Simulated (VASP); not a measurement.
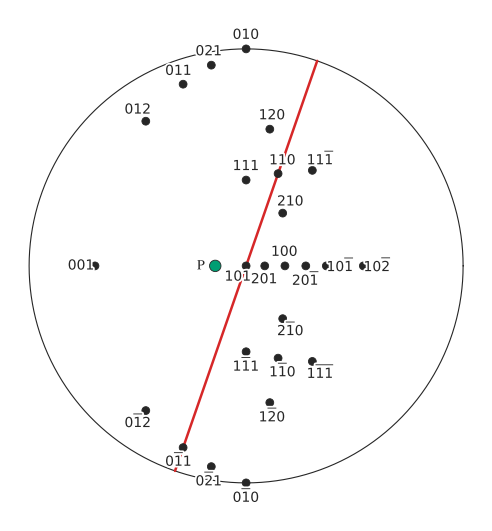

For Al2Ru, a cell listed in the Materials Project, as set up for an electronic-structure calculation: stereographic projection of plane normals (upper hemisphere) centred on (1 0 1). The drawing is computed from the coordinates (standard cell, symmetry found to 0.002 Å).

a = 3.121 Å, b = 3.121 Å, c = 8.444 Å, α = 90.00°, β = 90.00°, γ = 90.00°.

Index the pole marked P.

Answer. P is (1 0 2), 16.2° from the centre.

Which zone does the coloured great circle trace?

Answer. The zone [1 −1 −1]: its poles satisfy h − k − l = 0.

What is the angle between the normals of (0 −1 0) and (0 −1 2), and what are their d_hkl = 1/|g|?

Answer. 36.5°; d = 3.121 Å and 2.510 Å.

Cost: the PBE single point behind this (3 atoms in its input) took 3.5 min of wall time on one MPI rank of Intel Xeon Platinum 8375C (Ice Lake). Launch command: `mpirun -np 1 vasp_std > vasp.out`. The host was shared, so the time is rough.
